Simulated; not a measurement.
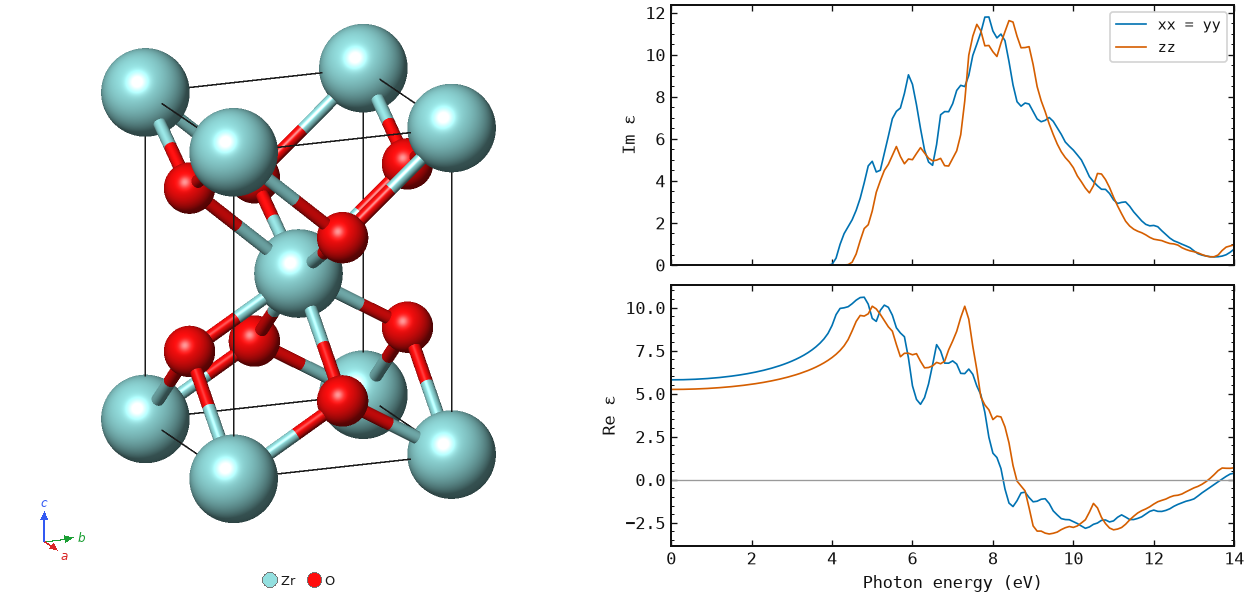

Imaginary and real parts of the dielectric function from interband transitions, 10×10×8 mesh, 0.1 eV broadening. The structure is drawn too.

The material is ZrO₂, space group P4_2/nmc, 6 atoms in the cell.

Level of theory: DFT PBEsol, scalar-relativistic, plane waves, PAW, no spin polarisation, 6×6×6 k mesh, Gaussian smearing of 0.01 eV.

Where does absorption set in?

Answer. The smallest direct gap is 4.12 eV; Im ε reaches a twentieth of its peak at about 4.2 eV.

Does it absorb visible light at this level?

Answer. It doesn't absorb visible light: direct transitions start above 3.2 eV, in the ultraviolet.

What does the number of distinct curves say about the crystal?

Answer. Two diagonal components agree and the third differs: the response is uniaxial.

Independent particles: no excitons or local fields. Re ε holds only the bands summed; completed, the static electronic values are 5.96 and 5.40.

Timing: the PBEsol single point behind this (6 atoms in its input) took 34 s of wall time on one thread of AMD EPYC 9R45 (Zen 5), with a peak memory of 1.6 GiB. The host was shared with other jobs. The program was a development build.
